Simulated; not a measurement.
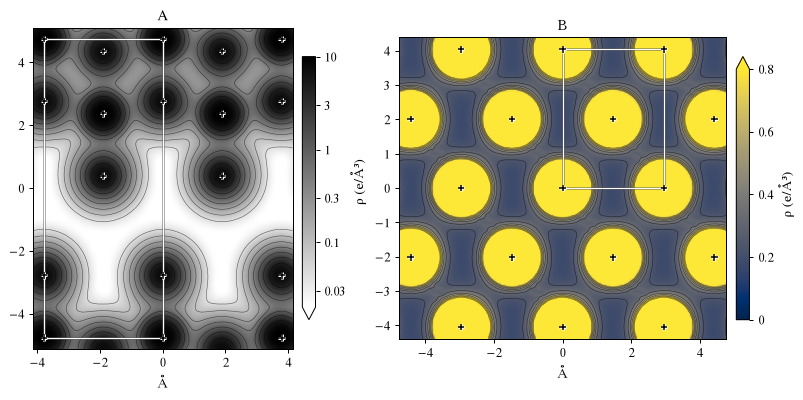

The valence pseudo-density of 2 systems, each on a plane through atoms (crosses mark nuclei in the plane).

These are results of DFT PBE, scalar-relativistic, plane waves, PAW, not measurements.

System 1: TiO₂, the (010) plane of the conventional cell. Space group I4₁/amd; computed pressure about 5 GPa in this cell; computed without spin polarisation.

```xyz
12
Lattice="3.7842 0.0000 0.0000 0.0000 3.7842 0.0000 0.0000 0.0000 9.5146" Properties=species:S:1:pos:R:3 pbc="T T T"
Ti    0.0000    0.0000    0.0000
Ti    1.8921    1.8921    4.7573
Ti    0.0000    1.8921    2.3786
Ti    1.8921    0.0000    7.1359
O     0.0000    0.0000    1.9800
O     1.8921    1.8921    6.7373
O     0.0000    1.8921    4.3586
O     1.8921    0.0000    9.1159
O     0.0000    1.8921    0.3987
O     1.8921    0.0000    5.1560
O     0.0000    0.0000    7.5346
O     1.8921    1.8921    2.7773
```

System 2: Cu, the (011̄) plane of the conventional cell. Space group I4/mmm; a cell that goes back to a database of computed crystals (as listed there, or changed since), not necessarily the ambient phase; computed without spin polarisation.

```
CELL_PARAMETERS angstrom
2.95106 0.00000 0.00000
0.00000 2.95106 0.00000
0.00000 0.00000 2.75911
ATOMIC_POSITIONS crystal
Cu 0.00000 0.00000 0.00000
Cu 0.50000 0.50000 0.50000
```

Which map belongs to which system?

Answer. Panel A is system 1, TiO₂: the plane holds Ti and O. Ti–O (1.93 Å): ρ at the midpoint is about 0.74 e/Å³. Panel B is system 2, Cu: the plane holds Cu. Cu–Cu (2.50 Å): the density is about 0.28 e/Å³ at the midpoint.

Wall times: PBE single point (6 atoms), 13 s on 2 threads of Intel Xeon at 2.7 GHz; PBE cell relaxation, 54 s on one thread of Arm Neoverse V2. Launch command of the longer: `dft run input.yaml --threads 1 --pin off --max-ram 2560MiB --backend cpu --events-out ev --progress --plain --runs-dir out`. Each time covers all that its run computed. The hosts were shared, and the program was a development build.
